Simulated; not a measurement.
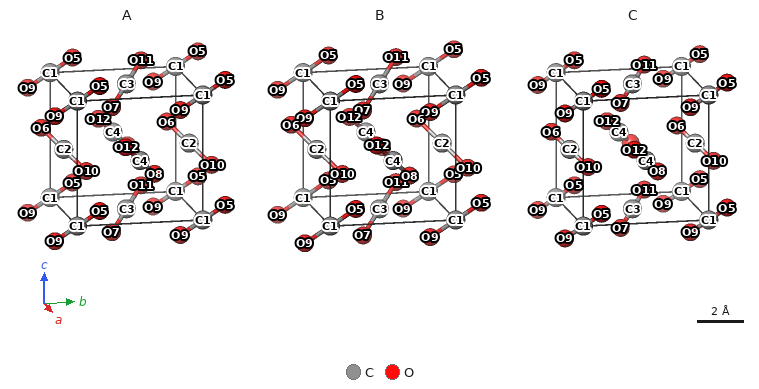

3 geometries from one relaxation of solid CO2 (set up in Pa-3), in shuffled order. The picture is a ball-and-stick view of the cell of the calculation, seen slightly off an axis.

Computed with an electronic-structure code, DFT, PBE, plane-wave PAW, default files, scalar-relativistic. (plane-wave cutoff 420 eV; k-point mesh 4 × 4 × 4; occupations fermi dirac; smearing width 0.02 eV; no spin polarisation; atoms relaxed in a fixed cell; force threshold 0.02 eV/Å; at most 60 steps)

**Order the frames from highest to lowest energy.**

B, A, C. They are steps 0, 1, 6, at +2762 meV per atom, +1344 meV per atom relative to the last. Over 4 accepted moves (6 points after the start) the energy falls by 2762 meV per atom. The largest force component goes from 5.8 to 0.011 eV/Å. The line search rejected the trial step at point 3 of the run, counted from 0. 1 step only repeated the SCF at the same geometry. The largest moves, 0.46 Å, are those of 8 atoms (O5, O6, O7, O8 and others). O5 goes along [−1 −1 −1]. C stays in place. The cell doesn't change. Some distances before and after: C1–O5 1.626 → 1.168 Å. The space group stays Pa-3 (No. 205). The run took 23 s on 1 thread of Arm Neoverse V2 (shared host), peak memory 0.42 GiB.
